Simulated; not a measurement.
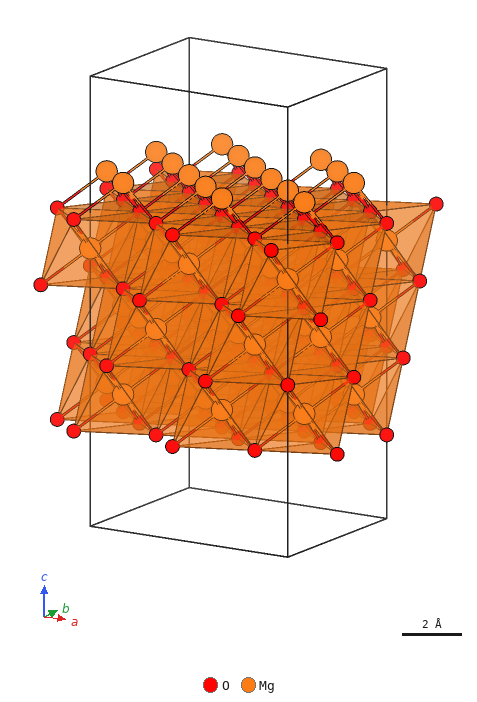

Fig. 1: The input geometry (polyhedral view of the 2 × 2 repeat of the cell, with the vacuum cut short, seen slightly off an axis; polyhedra are completed across the faces of the cell).

**Geometry relaxation, with input and output: MgO (part 1 of 3)**

The run: geometry relaxation of MgO (slab, 24 atoms in the cell). Method and program: DFT PBE+D3(BJ), scalar-relativistic, plane waves, PAW, no spin polarisation.

The structure derives from an entry of the Crystallography Open Database. The input holds or restrains some coordinates.

Log:
```
Engine: dft, x86_64-unknown-linux-gnu
Pseudopotentials: kind: paw
Pseudopotential: O, paw, valence charge 6, recommended cutoff 420 eV (normal), O.paw
Pseudopotential: Mg, paw, valence charge 10, recommended cutoff 420 eV (normal), Mg.paw
Functional definition: PBE
  parameter kappa = 0.804
  parameter beta = 0.06672455060314922
  exchange = pbe_x(kappa = kappa, mu = beta*pi^2/3)
  correlation = pbe_c(beta = beta)
Crystal: 24 atoms, lattice volume = 586.643 Å³
Basis set: ecut = 420 eV, 11491 PW (Γ), exchange–correlation on 72×72×360 points (8 copies of the dense FFT grid, shifted against one another)
Bands: 120, of which v1, the nominal top of the filled ones, is band 96 counted from 1 (95 counted from 0)
Symmetry: 18 space group operations
Space group: P3m1 (ITA 156), of the structure as read, at distance tolerance 8.4e-5 Å
k-points: 7 of 36 (time reversal used)
Non-local potential: O, projectors of the file, l = 0: 2, l = 1: 2, l = 2: 1
Non-local potential: Mg, projectors of the file, l = 0: 3, l = 1: 2, l = 2: 1
PAW form: soft (Blöchl's): semilocal exchange-correlation on the pseudo side does not see the compensation charge
PAW one-centre angular grid: O, 110 points (default); XC on 64 Gauss nodes
PAW one-centre angular grid: Mg, 110 points (default); XC on 64 Gauss nodes
Initial density: superposition of atomic densities (neutral atoms: chi_scale 0, normalization atom), corrected by the library's trained network
Initial wavefunctions: pseudopotential atomic-orbital guess
Functional: x = pbe(κ = 0.804, μ = 0.2195149727645171), c = pbe(β = 0.06672455060314922)
SCF iter   1: F=—  HF=-29918.987623 eV  |F-HF|=—  |Δ(HF+E_count)|=         —  Δρ=1.48e-2  dr2=2.37e1  ethr=1.77e-3  p=0.587 e·Å  D=1.81e-1 V/Å  ΔV_dip=-4.62 eV  dr2_dipole=1.43e1  V_vac-E_F(+/−)=5.10/9.72 eV  ⟨swp⟩=10.6  Hψ=4577  notcnv=0  defer=82
efield: sawtooth ramp at fractional position 0.9500 (placed from the atoms, in the widest stretch of the axis that holds none; the zero of the levels goes with the place), width 0.1000; the density the first Hamiltonian is built on has a dipole p = 0.587 e·Å; the dipole correction subtracts the counter field D = 1.81e-1 V/Å, which shifts the + side's vacuum level by -4.62 eV against the − side's; the planar-averaged density in the ramp window peaks in size at 2.7e-5 e/Å³
preconditioner: auto → LDOS  [insulator: Δε(μ)=0.088 eV  Ē_g=13.529 eV  σ=0.050 eV  W_gap=0.55  n_scr=108 (ndim 8)  ℏωp=15.0 eV  f_vac=0.545  D(μ)=12.06/eV (n_scr^D=80)  ε∞_Penn≈2.2  β→1.0]
SCF iter   2: F=—  HF=-29918.355544 eV  |F-HF|=—  |Δ(HF+E_count)|=   6.32e-1  Δρ=8.55e-3  dr2=8.29e-1  ethr=1.77e-3  p=0.687 e·Å  D=2.12e-1 V/Å  ΔV_dip=-5.40 eV  dr2_dipole=3.71e-1  V_vac-E_F(+/−)=4.62/10.02 eV  ⟨swp⟩=2.0  Hψ=1176  notcnv=0  defer=128
SCF iter   3: F=—  HF=-29918.376989 eV  |F-HF|=—  |Δ(HF+E_count)|=   2.14e-2  Δρ=6.77e-3  dr2=1.73e-1  ethr=4.32e-4  p=0.673 e·Å  D=2.08e-1 V/Å  ΔV_dip=-5.29 eV  dr2_dipole=3.60e-2  V_vac-E_F(+/−)=4.60/9.90 eV  ⟨swp⟩=2.3  Hψ=1032  notcnv=0  defer=125
SCF iter   4: F=—  HF=-29918.380278 eV  |F-HF|=—  |Δ(HF+E_count)|=   3.29e-3  Δρ=3.73e-3  dr2=1.50e0  ethr=9.00e-5  p=0.674 e·Å  D=2.08e-1 V/Å  ΔV_dip=-5.30 eV  dr2_dipole=9.36e-1  V_vac-E_F(+/−)=4.65/9.95 eV  ⟨swp⟩=2.0  Hψ=994  notcnv=0  defer=125  recentre
SCF iter   5: F=—  HF=-29918.406960 eV  |F-HF|=—  |Δ(HF+E_count)|=   2.67e-2  Δρ=5.79e-3  dr2=1.50e0  ethr=9.00e-5  p=0.707 e·Å  D=2.18e-1 V/Å  ΔV_dip=-5.56 eV  dr2_dipole=8.99e-1  V_vac-E_F(+/−)=4.47/10.03 eV  ⟨swp⟩=2.0  Hψ=732  notcnv=0  defer=125
SCF iter   6: F=—  HF=-29918.390237 eV  |F-HF|=—  |Δ(HF+E_count)|=   1.67e-2  Δρ=4.50e-3  dr2=1.47e0  ethr=9.00e-5  p=0.703 e·Å  D=2.17e-1 V/Å  ΔV_dip=-5.53 eV  dr2_dipole=8.93e-1  V_vac-E_F(+/−)=4.49/10.02 eV  ⟨swp⟩=1.6  Hψ=1013  notcnv=0  defer=125
SCF iter   7: F=—  HF=-29918.375046 eV  |F-HF|=—  |Δ(HF+E_count)|=   1.52e-2  Δρ=3.31e-3  dr2=7.21e-1  ethr=9.00e-5  p=0.694 e·Å  D=2.14e-1 V/Å  ΔV_dip=-5.46 eV  dr2_dipole=4.37e-1  V_vac-E_F(+/−)=4.57/10.03 eV  ⟨swp⟩=1.4  Hψ=761  notcnv=0  defer=125
SCF iter   8: F=—  HF=-29918.385998 eV  |F-HF|=—  |Δ(HF+E_count)|=   1.10e-2  Δρ=4.48e-3  dr2=2.00e0  ethr=9.00e-5  p=0.678 e·Å  D=2.09e-1 V/Å  ΔV_dip=-5.34 eV  dr2_dipole=1.22e0  V_vac-E_F(+/−)=4.66/9.99 eV  ⟨swp⟩=1.9  Hψ=763  notcnv=0  defer=125  recentre
SCF iter   9: F=—  HF=-29918.370692 eV  |F-HF|=—  |Δ(HF+E_count)|=   1.53e-2  Δρ=4.28e-4  dr2=5.76e-3  ethr=9.00e-5  p=0.690 e·Å  D=2.13e-1 V/Å  ΔV_dip=-5.43 eV  dr2_dipole=3.25e-3  V_vac-E_F(+/−)=4.61/10.04 eV  ⟨swp⟩=1.4  Hψ=719  notcnv=0  defer=125
SCF iter  10: F=—  HF=-29918.371050 eV  |F-HF|=—  |Δ(HF+E_count)|=   3.57e-4  Δρ=1.00e-3  dr2=8.35e-2  ethr=3.00e-6  p=0.691 e·Å  D=2.13e-1 V/Å  ΔV_dip=-5.44 eV  dr2_dipole=5.13e-2  V_vac-E_F(+/−)=4.61/10.04 eV  ⟨swp⟩=2.0  Hψ=1145  notcnv=0  defer=125
SCF iter  11: F=—  HF=-29918.370604 eV  |F-HF|=—  |Δ(HF+E_count)|=   4.45e-4  Δρ=1.52e-4  dr2=1.79e-3  ethr=3.00e-6  p=0.689 e·Å  D=2.13e-1 V/Å  ΔV_dip=-5.42 eV  dr2_dipole=1.10e-3  V_vac-E_F(+/−)=4.62/10.04 eV  ⟨swp⟩=1.4  Hψ=718  notcnv=0  defer=125
SCF iter  12: F=—  HF=-29918.370600 eV  |F-HF|=—  |Δ(HF+E_count)|=   4.79e-6  Δρ=7.90e-5  dr2=4.52e-4  ethr=9.33e-7  p=0.689 e·Å  D=2.13e-1 V/Å  ΔV_dip=-5.42 eV  dr2_dipole=2.70e-4  V_vac-E_F(+/−)=4.61/10.04 eV  ⟨swp⟩=1.4  Hψ=759  notcnv=0  defer=125
SCF iter  13: F=-29918.370565 eV  HF=-29918.370596 eV  |F-HF|=3.15e-5  |Δ(HF+E_count)|=   3.45e-6  Δρ=2.61e-5  dr2=2.15e-5  ethr=1.17e-8  p=0.689 e·Å  D=2.13e-1 V/Å  ΔV_dip=-5.42 eV  dr2_dipole=1.15e-5  V_vac-E_F(+/−)=4.61/10.04 eV  ⟨swp⟩=29.3  Hψ=9536  notcnv=0
SCF 1 converged in 13 iterations: F = -29918.370565 eV  dr2 = 2.15e-5
  greatest PAW one-centre occupation: 1.000 electrons in one spin orbital (limit 2), on the Mg atom at site 17 (counted from 0), in its partial waves of l = 0
relax step   1: F+E_penalty+E_count = -29918.37056466 eV  Δ(F+E_penalty+E_count) = +0.000e0 eV  max|allowed force component| = 1.111e0 eV/Å  Δτ_max = 0.0000 Å  (13 SCF iters, dr2 threshold 2.25e-5 eV, accepted)
Initial density: handed on by an earlier stage of this run
Initial wavefunctions: those handed on with the density
iter 1 solved again at ethr=8.87e-5 eV; its pass at ethr=3.10e-3 eV (dr2=1.70e-1 eV) is discarded
SCF iter   1: F=—  HF=-29918.519857 eV  |F-HF|=—  |Δ(HF+E_count)|=         —  Δρ=2.35e-3  dr2=1.79e-1  ethr=8.87e-5  p=0.689 e·Å  D=2.13e-1 V/Å  ΔV_dip=-5.42 eV  dr2_dipole=6.34e-2  V_vac-E_F(+/−)=4.62/10.04 eV  ⟨swp⟩=2.0  Hψ=2738  notcnv=0  defer=124
efield: sawtooth ramp at fractional position 0.9500 (handed on by an earlier solve), width 0.1000; the density the first Hamiltonian is built on has a dipole p = 0.689 e·Å; the dipole correction subtracts the counter field D = 2.13e-1 V/Å, which shifts the + side's vacuum level by -5.42 eV against the − side's; the planar-averaged density in the ramp window peaks in size at 3.5e-6 e/Å³
preconditioner: auto → LDOS  [insulator: Δε(μ)=0.100 eV  Ē_g=13.218 eV  σ=0.050 eV  W_gap=0.64  n_scr=108 (ndim 8)  ℏωp=15.0 eV  f_vac=0.541  D(μ)=22.59/eV (n_scr^D=188)  ε∞_Penn≈2.3  β→1.0]
SCF iter   2: F=—  HF=-29918.508242 eV  |F-HF|=—  |Δ(HF+E_count)|=   1.16e-2  Δρ=3.08e-3  dr2=4.11e-1  ethr=8.87e-5  p=0.690 e·Å  D=2.13e-1 V/Å  ΔV_dip=-5.43 eV  dr2_dipole=2.36e-1  V_vac-E_F(+/−)=4.60/10.03 eV  ⟨swp⟩=2.4  Hψ=1097  notcnv=0  defer=124  recentre
SCF iter   3: F=—  HF=-29918.498736 eV  |F-HF|=—  |Δ(HF+E_count)|=   9.51e-3  Δρ=1.01e-3  dr2=4.49e-2  ethr=8.87e-5  p=0.692 e·Å  D=2.13e-1 V/Å  ΔV_dip=-5.44 eV  dr2_dipole=2.66e-2  V_vac-E_F(+/−)=4.60/10.04 eV  ⟨swp⟩=2.0  Hψ=1009  notcnv=0  defer=124
SCF iter   4: F=—  HF=-29918.499563 eV  |F-HF|=—  |Δ(HF+E_count)|=   8.27e-4  Δρ=1.25e-3  dr2=2.60e-2  ethr=2.34e-5  p=0.694 e·Å  D=2.14e-1 V/Å  ΔV_dip=-5.46 eV  dr2_dipole=1.17e-2  V_vac-E_F(+/−)=4.59/10.05 eV  ⟨swp⟩=2.0  Hψ=1089  notcnv=0  defer=125
SCF iter   5: F=—  HF=-29918.497706 eV  |F-HF|=—  |Δ(HF+E_count)|=   1.86e-3  Δρ=2.41e-4  dr2=3.30e-4  ethr=1.36e-5  p=0.695 e·Å  D=2.14e-1 V/Å  ΔV_dip=-5.46 eV  dr2_dipole=8.62e-6  V_vac-E_F(+/−)=4.59/10.05 eV  ⟨swp⟩=2.0  Hψ=979  notcnv=0  defer=125
SCF iter   6: F=—  HF=-29918.497565 eV  |F-HF|=—  |Δ(HF+E_count)|=   1.40e-4  Δρ=1.45e-4  dr2=2.02e-4  ethr=1.72e-7  p=0.695 e·Å  D=2.14e-1 V/Å  ΔV_dip=-5.46 eV  dr2_dipole=1.32e-5  V_vac-E_F(+/−)=4.59/10.05 eV  ⟨swp⟩=3.0  Hψ=1237  notcnv=0  defer=125
SCF iter   7: F=—  HF=-29918.497611 eV  |F-HF|=—  |Δ(HF+E_count)|=   4.55e-5  Δρ=1.31e-4  dr2=2.35e-4  ethr=1.05e-7  p=0.695 e·Å  D=2.14e-1 V/Å  ΔV_dip=-5.46 eV  dr2_dipole=1.04e-4  V_vac-E_F(+/−)=4.59/10.05 eV  ⟨swp⟩=2.1  Hψ=1035  notcnv=0  defer=125
SCF iter   8: F=—  HF=-29918.497608 eV  |F-HF|=—  |Δ(HF+E_count)|=   3.16e-6  Δρ=9.71e-5  dr2=2.14e-4  ethr=1.05e-7  p=0.695 e·Å  D=2.14e-1 V/Å  ΔV_dip=-5.46 eV  dr2_dipole=1.08e-4  V_vac-E_F(+/−)=4.59/10.05 eV  ⟨swp⟩=2.1  Hψ=1009  notcnv=0  defer=125
SCF iter   9: F=-29918.497604 eV  HF=-29918.497613 eV  |F-HF|=8.84e-6  |Δ(HF+E_count)|=   4.95e-6  Δρ=3.01e-5  dr2=1.40e-5  ethr=4.02e-8  p=0.695 e·Å  D=2.14e-1 V/Å  ΔV_dip=-5.46 eV  dr2_dipole=5.49e-6  V_vac-E_F(+/−)=4.59/10.05 eV  ⟨swp⟩=25.3  Hψ=8987  notcnv=0
SCF 2 converged in 9 iterations: F = -29918.497604 eV  dr2 = 1.40e-5
relax step   2: F+E_penalty+E_count = -29918.49760376 eV  Δ(F+E_penalty+E_count) = -1.270e-1 eV  max|allowed force component| = 6.505e-1 eV/Å  Δτ_max = 0.0418 Å  (9 SCF iters, dr2 threshold 7.71e-5 eV, accepted)
SCF iter   1: F=—  HF=-29918.691639 eV  |F-HF|=—  |Δ(HF+E_count)|=         —  Δρ=5.85e-3  dr2=9.56e-1  ethr=2.03e-3  p=0.695 e·Å  D=2.14e-1 V/Å  ΔV_dip=-5.46 eV  dr2_dipole=4.35e-1  V_vac-E_F(+/−)=4.55/10.02 eV  ⟨swp⟩=4.0  Hψ=1623  notcnv=0  defer=113
efield: sawtooth ramp at fractional position 0.9500 (handed on by an earlier solve), width 0.1000; the density the first Hamiltonian is built on has a dipole p = 0.695 e·Å; the dipole correction subtracts the counter field D = 2.14e-1 V/Å, which shifts the + side's vacuum level by -5.46 eV against the − side's; the planar-averaged density in the ramp window peaks in size at 3.0e-6 e/Å³
preconditioner: auto → LDOS  [insulator: Δε(μ)=0.089 eV  Ē_g=13.194 eV  σ=0.050 eV  W_gap=0.79  n_scr=108 (ndim 8)  ℏωp=15.0 eV  f_vac=0.541  D(μ)=8.71/eV (n_scr^D=54)  ε∞_Penn≈2.3  β→1.0]
SCF iter   2: F=—  HF=-29918.642085 eV  |F-HF|=—  |Δ(HF+E_count)|=   4.96e-2  Δρ=3.68e-3  dr2=2.63e-1  ethr=4.98e-4  p=0.711 e·Å  D=2.19e-1 V/Å  ΔV_dip=-5.59 eV  dr2_dipole=7.72e-2  V_vac-E_F(+/−)=4.48/10.07 eV  ⟨swp⟩=2.6  Hψ=1274  notcnv=0  defer=121
SCF iter   3: F=—  HF=-29918.619115 eV  |F-HF|=—  |Δ(HF+E_count)|=   2.30e-2  Δρ=3.06e-3  dr2=8.26e-2  ethr=1.37e-4  p=0.711 e·Å  D=2.19e-1 V/Å  ΔV_dip=-5.59 eV  dr2_dipole=1.06e-2  V_vac-E_F(+/−)=4.50/10.09 eV  ⟨swp⟩=3.1  Hψ=1276  notcnv=0  defer=121
SCF iter   4: F=—  HF=-29918.597704 eV  |F-HF|=—  |Δ(HF+E_count)|=   2.14e-2  Δρ=5.02e-4  dr2=1.86e-3  ethr=4.30e-5  p=0.710 e·Å  D=2.19e-1 V/Å  ΔV_dip=-5.58 eV  dr2_dipole=1.74e-4  V_vac-E_F(+/−)=4.50/10.08 eV  ⟨swp⟩=2.9  Hψ=1173  notcnv=0  defer=121
SCF iter   5: F=—  HF=-29918.597032 eV  |F-HF|=—  |Δ(HF+E_count)|=   6.72e-4  Δρ=1.72e-4  dr2=2.82e-4  ethr=9.70e-7  p=0.709 e·Å  D=2.19e-1 V/Å  ΔV_dip=-5.58 eV  dr2_dipole=1.11e-5  V_vac-E_F(+/−)=4.51/10.08 eV  ⟨swp⟩=3.0  Hψ=1461  notcnv=0  defer=121
SCF iter   6: F=—  HF=-29918.597085 eV  |F-HF|=—  |Δ(HF+E_count)|=   5.23e-5  Δρ=1.26e-4  dr2=1.75e-4  ethr=1.47e-7  p=0.708 e·Å  D=2.18e-1 V/Å  ΔV_dip=-5.57 eV  dr2_dipole=2.96e-6  V_vac-E_F(+/−)=4.51/10.08 eV  ⟨swp⟩=2.6  Hψ=1045  notcnv=0  defer=121
SCF iter   7: F=—  HF=-29918.597102 eV  |F-HF|=—  |Δ(HF+E_count)|=   1.75e-5  Δρ=8.02e-5  dr2=8.25e-5  ethr=9.12e-8  p=0.707 e·Å  D=2.18e-1 V/Å  ΔV_dip=-5.56 eV  dr2_dipole=2.29e-6  V_vac-E_F(+/−)=4.52/10.08 eV  ⟨swp⟩=2.7  Hψ=1100  notcnv=0  defer=121
SCF iter   8: F=-29918.597092 eV  HF=-29918.597104 eV  |F-HF|=1.24e-5  |Δ(HF+E_count)|=   2.02e-6  Δρ=3.11e-5  dr2=1.64e-5  ethr=1.38e-8  p=0.706 e·Å  D=2.18e-1 V/Å  ΔV_dip=-5.55 eV  dr2_dipole=1.98e-6  V_vac-E_F(+/−)=4.53/10.08 eV  ⟨swp⟩=26.7  Hψ=9571  notcnv=0
SCF 3 converged in 8 iterations: F = -29918.597092 eV  dr2 = 1.64e-5
relax step   3: F+E_penalty+E_count = -29918.59709169 eV  Δ(F+E_penalty+E_count) = -9.949e-2 eV  max|allowed force component| = 6.963e-2 eV/Å  Δτ_max = 0.0651 Å  (8 SCF iters, dr2 threshold 2.64e-5 eV, accepted)
```

The PBE+D3(BJ) relaxation behind this (24 atoms in its input) took 83 s of wall time on 4 threads of AMD EPYC 7R43 (Zen 3), with a peak memory of 1.7 GiB. Command: `dft run input.yaml --threads 4 --pin off --max-ram 10240MiB --backend cpu --events-out ev --progress --plain --runs-dir out`. The host was shared, and the program was a development build.
